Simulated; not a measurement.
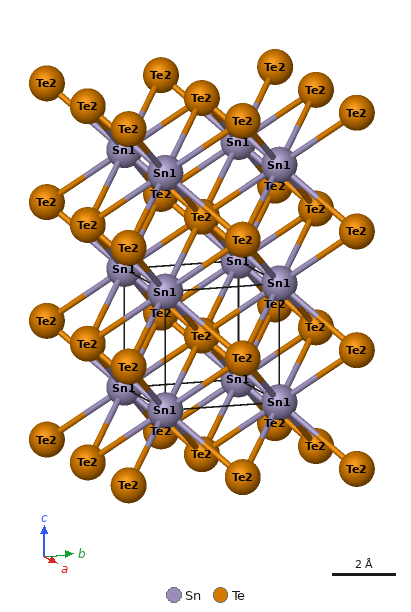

Reference structure: a symmetric starting cell of SnTe. The picture is a ball-and-stick view of the cell of the calculation, repeated 1 × 1 × 2 with one cell outlined, seen slightly off an axis.

Method: DFT PBE, scalar-relativistic, plane waves, PAW. Settings: plane-wave cutoff 420 eV; k-point mesh 10 × 10 × 10; occupations gaussian; smearing width 0.1 eV; no spin polarisation.

Now this is done to it. The cell is strained by +2.9 % along a and +5.9 % across it (volume +15.4 %) and atoms are displaced by 0.03 Å relative to the cell: Sn1 0.03 Å along +a, Te2 0.03 Å along −a. No relaxation follows. The starting cell wasn't computed here and needn't be at equilibrium, so the pressure needn't be due to the change alone.

Question: What is the effect?

Answer: The pressure is −4.6 GPa (not all of it need come from the change, since the unchanged cell can be under pressure at this level too). The principal stresses (compression positive) are −4.2 GPa along a and −4.8 GPa across it. The largest forces, 0.087 eV/Å, act on Sn1 and Te2; on Te2 it points along −a. The forces point along the displacements, not back (cosine 1.00). Among the bonded contacts that change: Sn–Te 3.382 → 3.513 to 3.583 Å. The space group (tolerance 0.01 Å) goes from Pm-3m (No. 221) to P4mm (No. 99).

The changed structure in the same view:

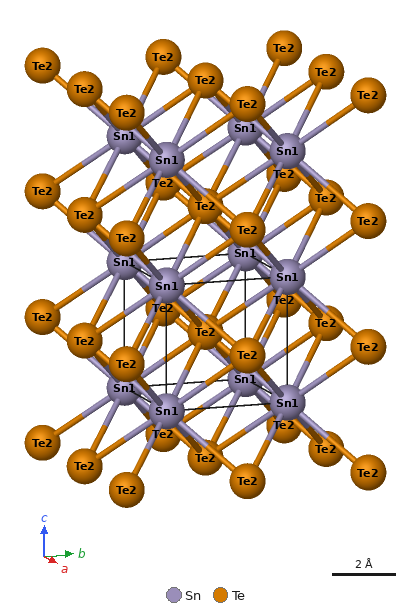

The PBE single point behind this (2 atoms in its input) took 40 s on one thread (processor not recorded). Command: `dft run input.yaml --threads 1 --pin off --max-ram 1331MiB --backend cpu --events-out ev --progress --plain --runs-dir out`. The program was a development build.
